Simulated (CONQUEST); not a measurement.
**Cd: molecular dynamics (part 1 of 2)**

Cd (Fm-3m, 2 atoms in the cell), computed with Kohn-Sham DFT of a periodic cell, LDA, PseudoDojo NC LDA, no spin polarisation (CONQUEST 1.3).

The structure derives from a Materials Project entry. It belongs to a series of runs on one base structure; here: volume scaled by 0.8.

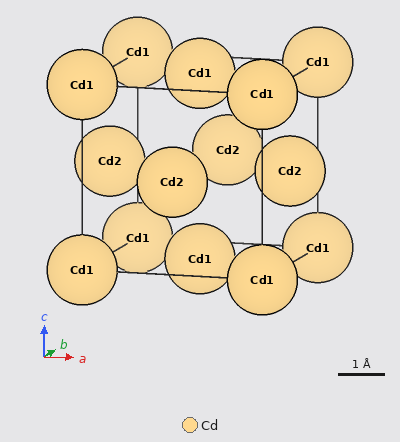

Fig. 1: The structure as given in the input (spheres-only view of the cell 2 times as large as that of the calculation, set on its symmetry axes, seen slightly off an axis; atoms are numbered from 1 in the order of the input).

## Input
```
IO.Title Cd
IO.Coordinates coords.dat
IO.FractionalAtomicCoords F
IO.Iprint 2
IO.Iprint_init 1
General.NumberOfSpecies 1
General.PseudopotentialType hamann
AtomMove.TypeOfRun md
Grid.GridCutoff 100
DM.SolutionMethod diagon
Diag.MPMesh T
Diag.GammaCentred T
Diag.MPMeshX 6
Diag.MPMeshY 6
Diag.MPMeshZ 4
Diag.kT 0.00183747
minE.SCTolerance 1e-5
SC.MaxIters 100
IO.AtomChargeOutput T
AtomMove.NumSteps 10
AtomMove.WriteExtXYZ T
AtomMove.OutputFreq 1
AtomMove.WriteXSF F
AtomMove.IonTemperature 600
AtomMove.Timestep 1
MD.Ensemble nve
General.RNGSeed 284
%block ChemicalSpeciesLabel
1 112.410 Cd
%endblock
```

Launched with:
```bash
Conquest
```

## Log
```
Simulation cell dimensions:     5.5030 a0 x     5.5030 a0 x     7.7825 a0

      Atomic coordinates (a0)
         Atom         X         Y         Z  Species
            1    0.0000    0.0000    0.0000        1
            2    2.7515    2.7515    3.8912        1

         Monkhorst-Pack mesh:   6 x   6 x   4 gamma-centred
        This calculation includes non-local pseudopotentials,
         with a maximum core radius of      6.76493762

    Job title: Cd
    Job to be run: NVE MD run for    10 steps
      Initial ion temperature:   600.000K

    Ground state search:
      Support functions represented with PAO basis
      1:1 PAO to SF mapping
      Non-spin-polarised electrons
      Solving for the K matrix using diagonalisation
      Using Fermi-Dirac smearing

    Integration grid size:     32 x   32 x   36

    Integration grid spacing:  0.172 a0 x 0.172 a0 x 0.216 a0

    Number of species:  1
    --------------------------------------------------------
    |   #  mass (au)  Charge (e)  SF Rad (a0)  NSF  Label  |
    --------------------------------------------------------
    |   1    112.410      20.000        7.134   13  Cd     |
    --------------------------------------------------------
          SCF tolerance:                 0.00001000
          SCF iterations:               100

    LibXC version:  6. 2. 2
    Using the LDA functional Slater exchange
    Using the LDA functional Perdew & Wang

           radial cut-off to be used is taken to be max PAO cut-off radius for this species:    6.764938

           greatest ang. mom. for making density from PAOs:  2
    Minimum blocs/proc is      576. Maximum blocs/proc is      576
    set_atom_dens: In set_atomic_density, electrons :      40.000000000000
 matrix_size & matrix_size_padH =           26          26

    Screened ion int: energy:    -290.065504671280 Ha

    md_run: starting MD run with     10 steps
    init_md: MD ensemble is nve
    init_vel: initial kinetic energy is     600.000 K
    init_thermo: starting
    init_thermo: Thermostat type: none
    init_thermo: Extended system: F
    init_baro:Barostat type:   none
    init_baro:Extended system: F
      PulayMixSC: Starting Pulay mixing, A_up =  0.500 A_dn =  0.500
      PulayMixSC: Spin non-polarised calculation.
          Harris-Foulkes Energy            :      -350.532885555615394 Ha
          Free Energy (E-TS)               :      -350.533113629029344 Ha
      PulayMixSC: Pulay iteration     1 residual:              0.89559E-03
          Harris-Foulkes Energy            :      -350.529600745344283 Ha
          Free Energy (E-TS)               :      -350.529799416127332 Ha
      PulayMixSC: Pulay iteration     2 residual:              0.35666E-03
          Harris-Foulkes Energy            :      -350.529156332988180 Ha
          Free Energy (E-TS)               :      -350.529344702426386 Ha
      PulayMixSC: Pulay iteration     3 residual:              0.81937E-04
          Harris-Foulkes Energy            :      -350.529150006384270 Ha
          Free Energy (E-TS)               :      -350.529338593196030 Ha
      PulayMixSC: Pulay iteration     4 residual:              0.26116E-05
      PulayMixSC: Reached SCF tolerance of  0.26116E-05 after      4 iterations
      | Number of electrons      =        40.000029
      | GS Energy as E-(1/2)TS   =      -350.529244299790150 Ha
      | Free Energy as E-TS      =      -350.529338593196030 Ha
      |* Harris-Foulkes energy   =      -350.529150006384270 Ha
      |* DFT total energy        =      -350.529149971384186 Ha

      force: Maximum force :        0.00000000(Ha/a0) on atom         1 in z direction
      force: Force Residual:        0.00000000 Ha/a0
      force: Total stress:        -21.71657267   -21.71657267   -19.50972867 GPa
      force: Average pressure:     20.98095800 GPa

      get_E_and_F: Change in energy during last step of electronic optimisation:  0.63266E-05

    MD step:      0 KE:         0.00570018 Ha IntEnergy:        -350.52915001 Ha TotalEnergy:        -350.52344983 Ha
    Ionic temperature       :    600.00000000 K
    write_md_data: starting

    md_run: iteration     1
    integrate_pt: first call
    update_pos_and_box: starting

    Screened ion int: energy:    -290.065483247878 Ha

      PulayMixSC: Starting Pulay mixing, A_up =  0.500 A_dn =  0.500
      PulayMixSC: Spin non-polarised calculation.
          Harris-Foulkes Energy            :      -350.529150474439007 Ha
          Free Energy (E-TS)               :      -350.529339082695230 Ha
      PulayMixSC: Pulay iteration     1 residual:              0.55582E-05
      PulayMixSC: reached SCF residual of  0.55582E-05 after      1 iterations
      | Number of electrons      =        40.000000
      | GS Energy as E-(1/2)TS   =      -350.529244778567147 Ha
      | Free Energy as E-TS      =      -350.529339082695230 Ha
      |* Harris-Foulkes energy   =      -350.529150474439007 Ha
      |* DFT total energy        =      -350.529150306393149 Ha

      force: Maximum force :        0.00317357(Ha/a0) on atom         1 in x direction
      force: Force Residual:        0.00349418 Ha/a0
      force: Total stress:        -21.43864181   -21.45280469   -19.28418056 GPa
      force: Average pressure:     20.72520902 GPa

      get_E_and_F: Change in energy during last step of electronic optimisation: -0.35053E+03
    integrate_pt: second call

    MD step:      1 KE:         0.00567660 Ha IntEnergy:        -350.52915047 Ha TotalEnergy:        -350.52347387 Ha
    Ionic temperature       :    597.51849552 K
    Maximum force:               0.00317357 Ha/a0
    Force Residual:              0.00349418 Ha/a0
    Energy change:              -0.00000047 Ha
    Conserved quantity H'   :   -350.52347387 Ha
    Components of conserved quantity
    Kinetic energy          :      0.00567660 Ha
    Potential energy        :   -350.52915047 Ha

      Simulation cell dimensions:     5.5030 a0 x     5.5030 a0 x     7.7825 a0

      Atomic coordinates (a0)
         Atom         X         Y         Z  Species
            1    5.4963    5.5026    7.7809        1
            2    2.7582    2.7519    3.8928        1
    get_T_and_KE: KE:     0.005677 Ha
    get_T_and_KE: T:    597.518496 K
    get_P_and_stress:  P:    21.197637 GPa
    get_P_and_stress: PV:     0.000000 Ha
    write_md_data: starting

    md_run: iteration     2
    integrate_pt: first call
    update_pos_and_box: starting

    Screened ion int: energy:    -290.065419356274 Ha

      PulayMixSC: Starting Pulay mixing, A_up =  0.500 A_dn =  0.500
      PulayMixSC: Spin non-polarised calculation.
          Harris-Foulkes Energy            :      -350.529139257922566 Ha
          Free Energy (E-TS)               :      -350.529327665712117 Ha
      PulayMixSC: Pulay iteration     1 residual:              0.46845E-05
      PulayMixSC: reached SCF residual of  0.46845E-05 after      1 iterations
      | Number of electrons      =        40.000000
      | GS Energy as E-(1/2)TS   =      -350.529233461817341 Ha
      | Free Energy as E-TS      =      -350.529327665712117 Ha
      |* Harris-Foulkes energy   =      -350.529139257922566 Ha
      |* DFT total energy        =      -350.529139187262956 Ha

      force: Maximum force :        0.00270426(Ha/a0) on atom         2 in x direction
      force: Force Residual:        0.00300387 Ha/a0
      force: Total stress:        -21.55919475   -21.56597850   -19.36975511 GPa
      force: Average pressure:     20.83164279 GPa

      get_E_and_F: Change in energy during last step of electronic optimisation: -0.35053E+03
    integrate_pt: second call

    MD step:      2 KE:         0.00563298 Ha IntEnergy:        -350.52913926 Ha TotalEnergy:        -350.52350628 Ha
    Ionic temperature       :    592.92656362 K
    Maximum force:               0.00270426 Ha/a0
    Force Residual:              0.00300387 Ha/a0
    Energy change:               0.00001122 Ha
    Conserved quantity H'   :   -350.52350628 Ha
    Components of conserved quantity
    Kinetic energy          :      0.00563298 Ha
    Potential energy        :   -350.52913926 Ha

      Simulation cell dimensions:     5.5030 a0 x     5.5030 a0 x     7.7825 a0

      Atomic coordinates (a0)
         Atom         X         Y         Z  Species
            1    5.4896    5.5022    7.7794        1
            2    2.7649    2.7523    3.8943        1
    get_T_and_KE: KE:     0.005633 Ha
    get_T_and_KE: T:    592.926564 K
    get_P_and_stress:  P:    21.300440 GPa
    get_P_and_stress: PV:     0.000000 Ha
    write_md_data: starting

    md_run: iteration     3
    integrate_pt: first call
    update_pos_and_box: starting

    Screened ion int: energy:    -290.065313486187 Ha

      PulayMixSC: Starting Pulay mixing, A_up =  0.500 A_dn =  0.500
      PulayMixSC: Spin non-polarised calculation.
          Harris-Foulkes Energy            :      -350.529128947452080 Ha
          Free Energy (E-TS)               :      -350.529317091181383 Ha
      PulayMixSC: Pulay iteration     1 residual:              0.48369E-05
      PulayMixSC: reached SCF residual of  0.48369E-05 after      1 iterations
      | Number of electrons      =        40.000000
      | GS Energy as E-(1/2)TS   =      -350.529223019316703 Ha
      | Free Energy as E-TS      =      -350.529317091181383 Ha
      |* Harris-Foulkes energy   =      -350.529128947452080 Ha
      |* DFT total energy        =      -350.529128843618423 Ha

      force: Maximum force :        0.00299891(Ha/a0) on atom         2 in x direction
      force: Force Residual:        0.00340315 Ha/a0
      force: Total stress:        -21.56105070   -21.55458974   -19.35532184 GPa
      force: Average pressure:     20.82365409 GPa

      get_E_and_F: Change in energy during last step of electronic optimisation: -0.35053E+03
    integrate_pt: second call

    MD step:      3 KE:         0.00559047 Ha IntEnergy:        -350.52912895 Ha TotalEnergy:        -350.52353848 Ha
    Ionic temperature       :    588.45223319 K
    Maximum force:               0.00299891 Ha/a0
    Force Residual:              0.00340315 Ha/a0
    Energy change:               0.00001031 Ha
    Conserved quantity H'   :   -350.52353848 Ha
    Components of conserved quantity
    Kinetic energy          :      0.00559047 Ha
    Potential energy        :   -350.52912895 Ha

      Simulation cell dimensions:     5.5030 a0 x     5.5030 a0 x     7.7825 a0

      Atomic coordinates (a0)
         Atom         X         Y         Z  Species
            1    5.4830    5.5018    7.7779        1
            2    2.7716    2.7528    3.8958        1
    get_T_and_KE: KE:     0.005590 Ha
    get_T_and_KE: T:    588.452233 K
    get_P_and_stress:  P:    21.288914 GPa
    get_P_and_stress: PV:     0.000000 Ha
    write_md_data: starting

    md_run: iteration     4
    integrate_pt: first call
    update_pos_and_box: starting

    Screened ion int: energy:    -290.065166215870 Ha

      PulayMixSC: Starting Pulay mixing, A_up =  0.500 A_dn =  0.500
      PulayMixSC: Spin non-polarised calculation.
          Harris-Foulkes Energy            :      -350.529113197393087 Ha
          Free Energy (E-TS)               :      -350.529300987731460 Ha
      PulayMixSC: Pulay iteration     1 residual:              0.47130E-05
      PulayMixSC: reached SCF residual of  0.47130E-05 after      1 iterations
      | Number of electrons      =        40.000000
      | GS Energy as E-(1/2)TS   =      -350.529207092562274 Ha
      | Free Energy as E-TS      =      -350.529300987731460 Ha
      |* Harris-Foulkes energy   =      -350.529113197393087 Ha
      |* DFT total energy        =      -350.529113115185282 Ha

      force: Maximum force :        0.00338203(Ha/a0) on atom         1 in x direction
      force: Force Residual:        0.00379150 Ha/a0
      force: Total stress:        -21.52950390   -21.56189420   -19.36696587 GPa
      force: Average pressure:     20.81945466 GPa

      get_E_and_F: Change in energy during last step of electronic optimisation: -0.35053E+03
    integrate_pt: second call

    MD step:      4 KE:         0.00554302 Ha IntEnergy:        -350.52911320 Ha TotalEnergy:        -350.52357018 Ha
    Ionic temperature       :    583.45773136 K
    Maximum force:               0.00338203 Ha/a0
    Force Residual:              0.00379150 Ha/a0
    Energy change:               0.00001575 Ha
    Conserved quantity H'   :   -350.52357018 Ha
    Components of conserved quantity
    Kinetic energy          :      0.00554302 Ha
    Potential energy        :   -350.52911320 Ha

      Simulation cell dimensions:     5.5030 a0 x     5.5030 a0 x     7.7825 a0

      Atomic coordinates (a0)
         Atom         X         Y         Z  Species
            1    5.4763    5.5014    7.7764        1
            2    2.7782    2.7532    3.8973        1
    get_T_and_KE: KE:     0.005543 Ha
    get_T_and_KE: T:    583.457731 K
    get_P_and_stress:  P:    21.280766 GPa
    get_P_and_stress: PV:     0.000000 Ha
    write_md_data: starting

    md_run: iteration     5
    integrate_pt: first call
    update_pos_and_box: starting

    Screened ion int: energy:    -290.064978204817 Ha

      PulayMixSC: Starting Pulay mixing, A_up =  0.500 A_dn =  0.500
      PulayMixSC: Spin non-polarised calculation.
          Harris-Foulkes Energy            :      -350.529091777480971 Ha
          Free Energy (E-TS)               :      -350.529279126200493 Ha
      PulayMixSC: Pulay iteration     1 residual:              0.46900E-05
      PulayMixSC: reached SCF residual of  0.46900E-05 after      1 iterations
      | Number of electrons      =        40.000000
      | GS Energy as E-(1/2)TS   =      -350.529185451840704 Ha
      | Free Energy as E-TS      =      -350.529279126200493 Ha
      |* Harris-Foulkes energy   =      -350.529091777480971 Ha
      |* DFT total energy        =      -350.529091685202161 Ha

      force: Maximum force :        0.00367436(Ha/a0) on atom         2 in x direction
      force: Force Residual:        0.00419432 Ha/a0
      force: Total stress:        -21.50132563   -21.53829310   -19.38682643 GPa
      force: Average pressure:     20.80881505 GPa

      get_E_and_F: Change in energy during last step of electronic optimisation: -0.35053E+03
    integrate_pt: second call

    MD step:      5 KE:         0.00549071 Ha IntEnergy:        -350.52909178 Ha TotalEnergy:        -350.52360107 Ha
    Ionic temperature       :    577.95114856 K
    Maximum force:               0.00367436 Ha/a0
    Force Residual:              0.00419432 Ha/a0
    Energy change:               0.00002142 Ha
    Conserved quantity H'   :   -350.52360107 Ha
    Components of conserved quantity
    Kinetic energy          :      0.00549071 Ha
    Potential energy        :   -350.52909178 Ha

      Simulation cell dimensions:     5.5030 a0 x     5.5030 a0 x     7.7825 a0

      Atomic coordinates (a0)
         Atom         X         Y         Z  Species
            1    5.4697    5.5009    7.7749        1
            2    2.7848    2.7536    3.8988        1
    get_T_and_KE: KE:     0.005491 Ha
    get_T_and_KE: T:    577.951149 K
    get_P_and_stress:  P:    21.265772 GPa
    get_P_and_stress: PV:     0.000000 Ha
    write_md_data: starting

    md_run: iteration     6
    integrate_pt: first call
    update_pos_and_box: starting

    Screened ion int: energy:    -290.064750202021 Ha

      PulayMixSC: Starting Pulay mixing, A_up =  0.500 A_dn =  0.500
      PulayMixSC: Spin non-polarised calculation.
          Harris-Foulkes Energy            :      -350.529066440160534 Ha
          Free Energy (E-TS)               :      -350.529253290218492 Ha
      PulayMixSC: Pulay iteration     1 residual:              0.46114E-05
      PulayMixSC: reached SCF residual of  0.46114E-05 after      1 iterations
      | Number of electrons      =        40.000000
      | GS Energy as E-(1/2)TS   =      -350.529159865189513 Ha
      | Free Energy as E-TS      =      -350.529253290218492 Ha
      |* Harris-Foulkes energy   =      -350.529066440160534 Ha
      |* DFT total energy        =      -350.529066360020181 Ha

      force: Maximum force :        0.00393434(Ha/a0) on atom         1 in x direction
      force: Force Residual:        0.00446462 Ha/a0
      force: Total stress:        -21.53081283   -21.55804238   -19.41546913 GPa
      force: Average pressure:     20.83477478 GPa

      get_E_and_F: Change in energy during last step of electronic optimisation: -0.35053E+03
    integrate_pt: second call
```

The LDA dynamics run behind this took 49 s (wall time) on one thread of Intel Xeon 6975P-C (Granite Rapids). The host was shared with other jobs.
